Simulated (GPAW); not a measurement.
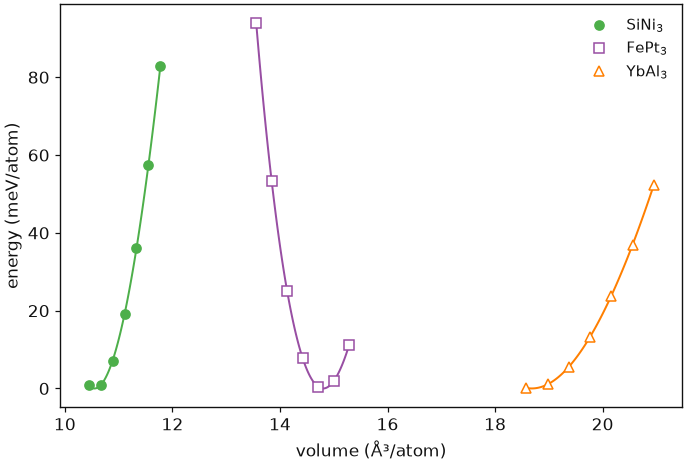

Plotted: energy against volume, with one curve for each compound, for FePt₃, SiNi₃ and YbAl₃ (all in space group Pm-3m (No. 221)).

Method: PAW DFT in plane waves, on a grid or in atomic orbitals, collinear spins; energies at scaled volumes of the given cell, shape and fractions fixed, counted from the fit's minimum, third-order Birch-Murnaghan fit (GPAW 26.7.0). Level: r2SCAN, collinear spin.

- occupations: Fermi–Dirac
- smearing width: 0.05 eV
- potentials: GPAW PAW data sets (gpaw data 1.2.1)

Settings that differ: SiNi3: wave cutoff 600 eV, k mesh 6×6×6; FePt3: wave cutoff 600 eV, k mesh 5×5×5; YbAl3: wave cutoff 800 eV, k mesh 5×5×5.

Order the curves by fitted equilibrium volume, smallest first.

Answer. SiNi₃ 10.551, FePt₃ 14.803, YbAl₃ 18.682 Å³/atom.

Order the curves by fitted bulk modulus, smallest first.

Answer. YbAl₃ 74.7, SiNi₃ 226.9, FePt₃ 241.9 GPa.

Limits of the calculation: compensation charges of f shells cut short (YbAl3); the fit and the printed pressures may not fully agree, or the minimum may lie near the end of the range; nickel data set pressure off other codes (SiNi3); spin-orbit coupling left out, heavy elements (FePt3).

The computed values:

SiNi₃:
```
volume (Å³/atom)  energy (meV/atom)
           10.44               0.81
           10.66               0.84
           10.89               7.18
           11.11              19.07
           11.33              36.00
           11.55              57.43
           11.78              82.85
```

FePt₃:
```
volume (Å³/atom)  energy (meV/atom)
           13.56              94.01
           13.85              53.27
           14.13              24.93
           14.42               7.75
           14.71               0.43
           15.00               1.93
           15.29              11.27
```

YbAl₃:
```
volume (Å³/atom)  energy (meV/atom)
           18.58               0.13
           18.98               1.05
           19.37               5.56
           19.77              13.30
           20.16              23.83
           20.56              36.96
           20.95              52.35
```

Time and hardware: 3 timed runs behind this (r2SCAN equation of state; inputs of 4 atoms) took 8.6 to 22 min of wall time each, on 1 to 4 threads or MPI ranks of AMD EPYC 7R43 (Zen 3) or Arm Neoverse V1. The hosts were shared with other jobs.
